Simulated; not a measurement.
# Nudged elastic band of Al$_{4}$Ga$_{4}$HN$_{8}$ (charge +1) (part 3 of 3)

Continued. System: Al$_{4}$Ga$_{4}$HN$_{8}$ (defect cell, 17 atoms in the cell, total charge +1). Method: DFT PBE, scalar-relativistic, plane waves, PAW, no spin polarisation; cutoff 420 eV, 3×3×3 k-mesh, Gaussian smearing of 0.02 eV. The structure derives from a Materials Project entry. It belongs to a series of runs on one base structure; here: climbing-image band for the jump of H by 1.26 A.

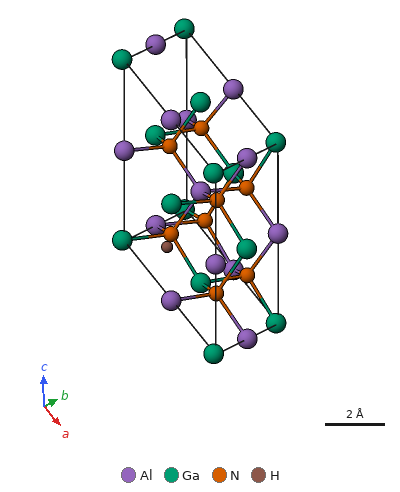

The input geometry (ball-and-stick view of the cell of the calculation, seen slightly off an axis).

**Output, continued**
```
  k-point 2: bands = ["-7.2486", "-6.5406", "-6.2330", "-6.1517", "-5.9602", "-5.7870", "-5.7475", "-5.6754", "-5.1350", "-5.0408", "-4.9575", "-4.8918", "-4.7525", "-4.6339", "-4.6144", "-4.6060", "-4.5952", "-4.5859", "-4.5674", "-4.4298", "-4.3770", "-4.3584", "-3.9875", "-3.8266", "-3.6900", "-3.5446", "-3.4899", "-3.3414", "1.6413", "2.1664", "2.3047", "2.6605", "2.9325", "3.2256", "3.4888", "4.4123", "5.2082", "5.3095", "5.8288", "6.1203", "6.1683", "6.2338", "6.2737", "6.3841", "6.4594", "6.8340", "6.9179", "7.1062", "7.5410", "7.6277", "7.9029", "7.9804", "12.1795", "12.4646", "12.5895", "12.9157", "13.4116", "14.0744", "14.2876", "14.9242", "14.9942", "15.5740", "15.9184", "16.1474", "16.5544", "17.0406", "17.3422", "18.0920", "18.3439"]
  k-point 13: bands = ["-7.1801", "-6.5037", "-6.2550", "-6.1527", "-5.9590", "-5.7808", "-5.7653", "-5.7360", "-5.1303", "-5.0426", "-4.9439", "-4.8962", "-4.7146", "-4.6352", "-4.6133", "-4.5989", "-4.5914", "-4.5883", "-4.5806", "-4.4206", "-4.3678", "-4.2690", "-4.1308", "-3.9718", "-3.8731", "-3.7534", "-3.2953", "-3.1885", "1.7549", "2.4447", "2.6290", "2.8043", "3.1991", "3.6015", "3.7890", "4.3869", "4.9332", "5.1669", "5.2385", "5.7851", "5.8890", "6.0665", "6.1004", "6.2870", "6.3779", "6.4393", "7.0651", "7.1937", "7.3572", "7.5136", "7.6431", "7.7156", "12.4639", "12.7760", "13.0254", "13.3748", "14.3804", "14.5588", "14.6101", "15.3176", "15.3806", "16.0043", "16.1363", "16.2086", "16.2961", "16.4149", "17.1954", "17.6479", "17.9133"]
this run last wrote the band of iteration 6 to [file]
--- NEB band (5 images, 6 band iterations, 161 SCF iterations) ---
  forward barrier  = 0.877262 eV
  backward barrier = 0.877262 eV
  lagrangian_above_aufbau_ev (what the smearing adds, to first order; not taken off the barriers): saddle image -0.000000 eV, end points -0.000000 and -0.000000 eV
  climbing image's point = of an order that was not read
  energies are F+E_penalty+E_count in eV, relative to image 0
  image     s (Å)  Δ vs image 0  max|band force component| (eV/Å)
      0    0.0000      0.000000                                 —
      1    0.4324      0.185514                          3.585e-2
  *   2    0.8647      0.877262                          1.966e-2
      3    1.2970      0.185521                          3.582e-2
      4    1.7293     -0.000000                                 —
  climbing-image geometry (image 2):
  cell:  # Å, volume = 179.2033 Å³
    - [3.1682734759, 3.1682734759, -4.4631407588]
    - [-3.1682734759, 3.1682734759, 4.4631407588]
    - [3.1682734759, -3.1682734759, 4.4631407588]
  atoms:
    - { symbol: Al, position: [0.5091368736485984, 0.4965337755605417, 0.5092466795538712] }
    - { symbol: Al, position: [0.5091366707083809, 0.012603015790164374, -0.00010978237140110703] }
    - { symbol: Al, position: [0.0011817441144263696, 0.0005909347431254097, 0.5005908510986853] }
    - { symbol: Al, position: [0.023240262723440014, 0.5116196555567769, 0.01162003950666965] }
    - { symbol: Ga, position: [0.5093085167959956, 0.49645425554710826, -0.0028405965191121334] }
    - { symbol: Ga, position: [0.5093084456651661, 0.012854207157888726, 0.5121489866717591] }
    - { symbol: Ga, position: [-0.06392460342501427, -0.03196239052727644, -0.03196227450742587] }
    - { symbol: Ga, position: [0.016876825310801646, 0.5084383573097395, 0.5084384198338673] }
    - { symbol: N, position: [0.2555818755069191, 0.3680704769003732, 0.6210878800154247] }
    - { symbol: N, position: [0.2668991114943653, 0.9121573933369257, 0.12895003166689423] }
    - { symbol: N, position: [0.7348802580300036, 0.8617965390229416, 0.6038389918126609] }
    - { symbol: N, position: [0.7751410326089355, 0.38149803535914933, 0.12775046527768946] }
    - { symbol: N, position: [0.2668992345867727, 0.354741898309592, 0.13794922159851397] }
    - { symbol: N, position: [0.2555817877001016, 0.8875113616304326, 0.6344939113465727] }
    - { symbol: N, position: [0.7348801637806842, 0.8730837077348307, 0.13104122310502048] }
    - { symbol: N, position: [0.7751409601132517, 0.3936430007797735, 0.6473904647828275] }
    - { symbol: H, position: [0.3344084285371711, 0.1672045698879127, 0.16720428097748255] }
```

**The last band as extended XYZ (Å, eV, eV/Å)**
```
17
Lattice="3.1683 3.1683 -4.4631 -3.1683 3.1683 4.4631 3.1683 -3.1683 4.4631" Properties=species:S:1:pos:R:3:forces:R:3 image=0 energy=-20392.75106
Al    1.5881    1.5624    2.2350   -0.0007  -0.0002   0.0022
Al    1.5882    1.6519   -2.3179   -0.0002  -0.0078   0.0153
Al    1.5882   -1.5864    2.2256   -0.0007   0.0012  -0.0003
Al   -1.5804    1.5906    2.2471    0.0006   0.0062   0.0042
Ga   -0.0127    3.1581   -0.0187    0.0010   0.0010  -0.0007
Ga    3.2990   -0.0345    0.0690    0.0001  -0.0038  -0.0012
Ga   -0.1234   -0.0347    0.0693    0.0007  -0.0036  -0.0016
Ga    0.0206   -0.0101    4.4445   -0.0013   0.0010  -0.0015
N     1.5881   -0.0143    3.2837    0.0001  -0.0008   0.0000
N    -1.5802    3.2884    3.3812    0.0000   0.0070  -0.0129
N     1.5880    3.1556    3.2764    0.0000   0.0009   0.0010
N     1.5881    3.1785   -1.1696   -0.0001  -0.0018   0.0003
N    -0.0083    1.5906    1.1793    0.0002   0.0016  -0.0001
N     0.0010    1.5591    5.6215    0.0009   0.0010  -0.0008
N     0.0071    4.7273    1.1584   -0.0012   0.0010  -0.0008
N     3.1843    1.5907    1.1792   -0.0001   0.0017   0.0004
H     1.5870    0.9447   -0.4386    0.0008  -0.0046  -0.0035
17
Lattice="3.1683 3.1683 -4.4631 -3.1683 3.1683 4.4631 3.1683 -3.1683 4.4631" Properties=species:S:1:pos:R:3:forces:R:3 image=1 energy=-20392.56554
Al    1.6216    1.5646    2.2106   -0.1222   0.0006  -0.0014
Al    1.5895    1.6664   -2.2550    0.0137   0.0583  -0.0688
Al    1.5943   -1.5854    2.2256   -0.0089   0.0150   0.0101
Al   -1.5299    1.6276    2.2294   -0.0596  -0.0723  -0.0053
Ga    0.0215    3.1628   -0.0488   -0.0494  -0.0752   0.0889
Ga    3.2448    0.0175    0.0723    0.0840  -0.0111   0.0304
Ga   -0.2071   -0.1293    0.0611   -0.0514   0.2028   0.1903
Ga    0.0568    0.0357    4.4510   -0.0244  -0.0237  -0.0035
N     1.6140   -0.0030    3.2696   -0.0190  -0.0034   0.0173
N    -1.6099    3.3472    3.4524    0.0796   0.0773   0.0026
N     1.5392    3.1448    3.2613    0.0749   0.0359   0.0387
N     1.6365    3.2368   -1.1755   -0.0817  -0.0415   0.0688
N     0.0485    1.5578    1.1102   -0.3486   0.1248   0.3397
N     0.0162    1.5978    5.6398    0.0011  -0.0096  -0.0059
N    -0.0077    4.6858    1.1850    0.0209   0.0684  -0.0246
N     3.2354    1.6397    1.1845   -0.1070  -0.0055   0.0303
H     1.2895    0.9206   -0.2715    0.5980  -0.3408  -0.7076
17
Lattice="3.1683 3.1683 -4.4631 -3.1683 3.1683 4.4631 3.1683 -3.1683 4.4631" Properties=species:S:1:pos:R:3:forces:R:3 image=2 energy=-20391.87379
Al    1.6534    1.5728    2.2166   -0.0197  -0.0009   0.0044
Al    1.5728    1.6534   -2.2166   -0.0009  -0.0197  -0.0044
Al    1.5879   -1.5804    2.2316   -0.0027  -0.0027   0.0000
Al   -1.5105    1.6578    2.2316   -0.0028  -0.0028   0.0000
Ga    0.0317    3.1955   -0.0700   -0.0143  -0.0075   0.0134
Ga    3.1955    0.0317    0.0700   -0.0075  -0.0143  -0.0134
Ga   -0.2025   -0.2025    0.0000    0.0078   0.0078   0.0000
Ga    0.0535    0.0535    4.4631    0.0061   0.0061   0.0000
N     1.6114    0.0081    3.2741    0.0027   0.0007  -0.0013
N    -1.6358    3.3270    3.4554    0.0051   0.0031   0.0001
N     1.5110    3.1456    3.2615    0.0058   0.0030   0.0006
N     1.6519    3.2598   -1.1867    0.0056   0.0112  -0.0036
N     0.1588    1.5325    1.0077    0.0031   0.0051  -0.0001
N     0.0081    1.6114    5.6522    0.0007   0.0027   0.0013
N    -0.0227    4.6793    1.2017    0.0030   0.0058  -0.0006
N     3.2598    1.6519    1.1867    0.0112   0.0056   0.0036
H     1.0595    1.0595    0.0000   -0.0031  -0.0031   0.0000
17
Lattice="3.1683 3.1683 -4.4631 -3.1683 3.1683 4.4631 3.1683 -3.1683 4.4631" Properties=species:S:1:pos:R:3:forces:R:3 image=3 energy=-20392.56554
Al    1.6664    1.5895    2.2550    0.0583   0.0137   0.0689
Al    1.5646    1.6216   -2.2106    0.0006  -0.1222   0.0013
Al    1.5829   -1.5740    2.2375    0.0150  -0.0089  -0.0102
Al   -1.5407    1.6384    2.2337   -0.0722  -0.0598   0.0051
Ga    0.0175    3.2448   -0.0722   -0.0111   0.0840  -0.0304
Ga    3.1628    0.0215    0.0488   -0.0752  -0.0495  -0.0889
Ga   -0.1293   -0.2071   -0.0611    0.2028  -0.0515  -0.1904
Ga    0.0357    0.0568    4.4752   -0.0238  -0.0245   0.0035
N     1.5978    0.0162    3.2865   -0.0096   0.0011   0.0059
N    -1.6105    3.2167    3.3529    0.1248  -0.3484  -0.3396
N     1.5176    3.1606    3.2782    0.0684   0.0209   0.0246
N     1.6397    3.2353   -1.1845   -0.0055  -0.1069  -0.0303
N     0.1789    1.5584    1.0108    0.0775   0.0796  -0.0028
N    -0.0030    1.6140    5.6567   -0.0034  -0.0189  -0.0172
N    -0.0234    4.7075    1.2019    0.0359   0.0749  -0.0387
N     3.2368    1.6365    1.1755   -0.0415  -0.0816  -0.0688
H     0.9206    1.2895    0.2715   -0.3411   0.5981   0.7078
17
Lattice="3.1683 3.1683 -4.4631 -3.1683 3.1683 4.4631 3.1683 -3.1683 4.4631" Properties=species:S:1:pos:R:3:forces:R:3 image=4 energy=-20392.75106
Al    1.6519    1.5882    2.3179   -0.0078  -0.0002  -0.0153
Al    1.5624    1.5881   -2.2350   -0.0002  -0.0007  -0.0022
Al    1.5819   -1.5800    2.2376    0.0012  -0.0007   0.0003
Al   -1.5777    1.5879    2.2161    0.0062   0.0006  -0.0042
Ga   -0.0345    3.2990   -0.0690   -0.0038   0.0001   0.0012
Ga    3.1581   -0.0127    0.0187    0.0010   0.0010   0.0007
Ga   -0.0347   -0.1234   -0.0693   -0.0036   0.0007   0.0016
Ga   -0.0101    0.0206    4.4818    0.0010  -0.0013   0.0015
N     1.5591    0.0010    3.3048    0.0010   0.0009   0.0008
N    -1.5777    3.1600    3.2838    0.0016   0.0002   0.0001
N     1.5590    3.1753    3.3047    0.0010  -0.0012   0.0008
N     1.5907    3.1843   -1.1792    0.0017  -0.0001  -0.0004
N     0.1201    1.5881    1.0819    0.0070   0.0000   0.0129
N    -0.0143    1.5881    5.6426   -0.0008   0.0001   0.0000
N    -0.0127    4.7563    1.1868    0.0009   0.0000  -0.0010
N     3.1785    1.5881    1.1696   -0.0018  -0.0001  -0.0003
H     0.9447    1.5870    0.4386   -0.0046   0.0008   0.0035
```

The run was set up as follows.

**Input**
```yaml
crystal:
  lattice:
    - [3.1682734759, 3.1682734759, -4.4631407588]
    - [-3.1682734759, 3.1682734759, 4.4631407588]
    - [3.1682734759, -3.1682734759, 4.4631407588]
  atoms:
    - { symbol: Al, position: [0.4971862291, 0.496946489, 0.5009995489] }
    - { symbol: Al, position: [0.5113326809, 0.0010302742, -0.0090296096] }
    - { symbol: Al, position: [0.0002878805, -0.0010302742, 0.4999718398] }
    - { symbol: Al, position: [0.001613224, 0.5027590286, 0.002327327] }
    - { symbol: Ga, position: [0.496391952, 0.4963020975, -0.0040893343] }
    - { symbol: Ga, position: [0.5151958707, 0.0022888522, 0.5283586181] }
    - { symbol: Ga, position: [-0.0249510736, 0.0022848376, -0.0117160472] }
    - { symbol: Ga, position: [0.0016515388, 0.4963185001, 0.501161949] }
    - { symbol: "N", position: [0.2483720172, 0.3656152554, 0.6184920146] }
    - { symbol: "N", position: [0.2695772439, 0.8977477304, 0.1294156704] }
    - { symbol: "N", position: [0.7486116546, 0.8650428513, 0.6176597837] }
    - { symbol: "N", position: [0.7522371232, 0.370585187, 0.119594937] }
    - { symbol: "N", position: [0.2497121195, 0.3831351982, 0.1308101921] }
    - { symbol: "N", position: [0.2462158668, 0.8758233585, 0.629929372] }
    - { symbol: "N", position: [0.74714454, 0.8758074981, 0.1308907021] }
    - { symbol: "N", position: [0.7535500418, 0.3831343708, 0.6346283538] }
    - { symbol: H, position: [0.3995486785, 0.0999552275, 0.2013139114] }
total_charge: 1
basis:
  ecutwfc: 420
  xc_grid: 2
kpoints:
  mp_grid: { grid: [3, 3, 3], shift: [0.0, 0.0, 0.0] }
hamiltonian:
  xc: pbe
scf:
  occupations: { method: gaussian, width: 0.02 }
output:
  forces: true
neb:
  images: 3
  f_tol: 0.05
  max_iterations: 70
  order_check: false
  final_atoms:
    - { symbol: Al, position: [0.5113326809, 0.5103024067, 0.5203622905] }
    - { symbol: Al, position: [0.4971862291, 0.0002397401, -0.0038133199] }
    - { symbol: Al, position: [0.0002878805, 0.0013181547, 0.5003160407] }
    - { symbol: Al, position: [0.001613224, 0.4988541954, -0.000714103] }
    - { symbol: Ga, position: [0.5151958707, 0.5129070186, -0.0131627474] }
    - { symbol: Ga, position: [0.496391952, 8.98545e-05, 0.5004812863] }
    - { symbol: Ga, position: [-0.0249510736, -0.0272359112, -0.0132350264] }
    - { symbol: Ga, position: [0.0016515388, 0.5053330387, 0.5004895898] }
    - { symbol: "N", position: [0.2462158668, 0.3703925084, 0.6162864948] }
    - { symbol: "N", position: [0.2497121195, 0.8665769213, 0.1189019274] }
    - { symbol: "N", position: [0.74714454, 0.871337042, 0.6162538379] }
    - { symbol: "N", position: [0.7535500418, 0.370415671, 0.118921688] }
    - { symbol: "N", position: [0.2695772439, 0.3718295135, 0.1401615734] }
    - { symbol: "N", position: [0.2483720172, 0.8827567618, 0.6298800026] }
    - { symbol: "N", position: [0.7486116546, 0.8835688033, 0.1309518709] }
    - { symbol: "N", position: [0.7522371232, 0.3816519362, 0.6326421862] }
    - { symbol: H, position: [0.3995486785, 0.299593451, 0.1982347671] }
```

Run as:
```bash
dft run input.yaml --threads 4 --pin off --max-ram 8192MiB --backend cpu --events-out ev --progress --plain --runs-dir out
```

**Summary**

- outcome: converged
- highest image above the start: 0.877 eV
- highest image above the end: 0.877 eV
- electrons treated: 104
- hardware: 4 threads of Intel Xeon (Sapphire Rapids), 16 GiB of memory available, shared host
- wall time: 72 s (CPU time 3.6 min)
- peak memory: 1.2 GiB

The order of the saddle point was not checked.
